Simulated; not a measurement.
```yaml
crystal:
  lattice:
    - [4.79451, 0.00000, 0.00000]
    - [0.00000, 5.04219, 0.00000]
    - [0.00000, 0.00000, 8.54472]
  atoms:
    - { symbol: Zn, position: [0.07338, 0.64486, 0.12364] }
    - { symbol: Zn, position: [0.92662, 0.14486, 0.37636] }
    - { symbol: Zn, position: [0.57338, 0.85514, 0.87636] }
    - { symbol: Zn, position: [0.42662, 0.35514, 0.62364] }
    - { symbol: H, position: [0.25419, 0.17419, 0.15488] }
    - { symbol: H, position: [0.74581, 0.67419, 0.34512] }
    - { symbol: H, position: [0.75419, 0.32581, 0.84512] }
    - { symbol: H, position: [0.24581, 0.82581, 0.65488] }
    - { symbol: H, position: [0.03769, 0.63818, 0.84199] }
    - { symbol: H, position: [0.96231, 0.13818, 0.65801] }
    - { symbol: H, position: [0.53769, 0.86182, 0.15801] }
    - { symbol: H, position: [0.46231, 0.36182, 0.34199] }
    - { symbol: O, position: [0.18037, 0.31455, 0.22471] }
    - { symbol: O, position: [0.81963, 0.81455, 0.27529] }
    - { symbol: O, position: [0.68037, 0.18545, 0.77529] }
    - { symbol: O, position: [0.31963, 0.68545, 0.72471] }
    - { symbol: O, position: [0.88674, 0.61409, 0.92027] }
    - { symbol: O, position: [0.11326, 0.11409, 0.57973] }
    - { symbol: O, position: [0.38674, 0.88591, 0.07973] }
    - { symbol: O, position: [0.61326, 0.38591, 0.42027] }
```

Space group P2₁2₁2₁; a cell that goes back to a database of computed crystals (as listed there, or changed since), not necessarily the ambient phase.

Computed with DFT, r2SCAN, plane-wave PAW, default files, scalar-relativistic.

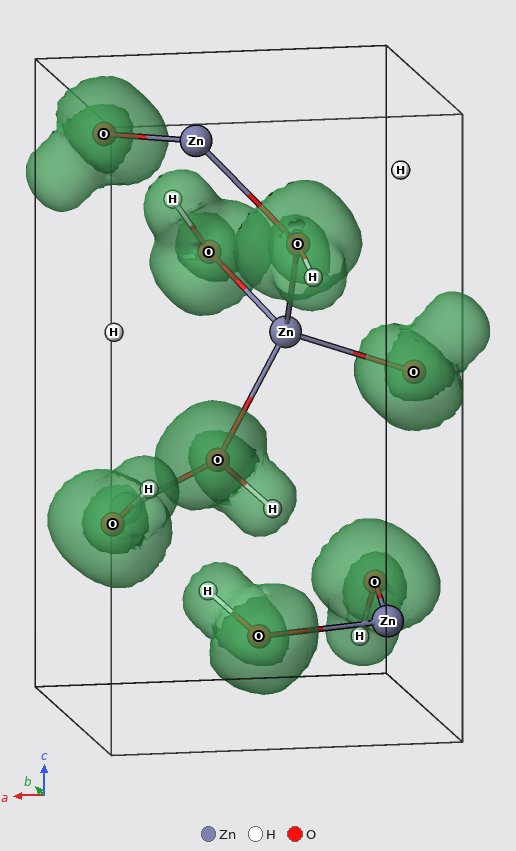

ZnH$_{2}$O$_{2}$. Isosurface of the electron localisation function at 0.75 (green), seen at an oblique angle. Core shells and regions of very low density are left out. Sticks mark near contacts.

Question: Where are the electrons localised?

Answer: The ELF exceeds this value in eight joined regions spread over several atoms (H, O), in which their bonds and any lone pairs are merged, counted in one cell of 20 atoms. Any copies at cell faces, edges or corners count once. Profiles from the grid: O–H (0.99 Å): the ELF climbs to about 0.95 towards the hydrogen, as it does in any bond to H (a covalent bond by its length). Zn–O (1.94 Å): the ELF peaks at about 0.85 in the valence shell of O, 0.6 Å from its nucleus, and is about 0.25 at the midpoint: no localised pair shows between them.

Question: Does the calculation make it a metal, or give it a gap?

Answer: It is gapped, with a Kohn–Sham gap of 3.4 eV at the computed k-points, an upper bound to the gap of this method.

Run time: the run behind this (20 atoms in its input) took 90 s on one thread of Arm Neoverse V1. The command was `dft run input.yaml --threads 1 --pin off --max-ram 2560MiB --backend cpu --events-out ev --progress --plain --runs-dir out`. The host was shared with other jobs. The program was a development build.
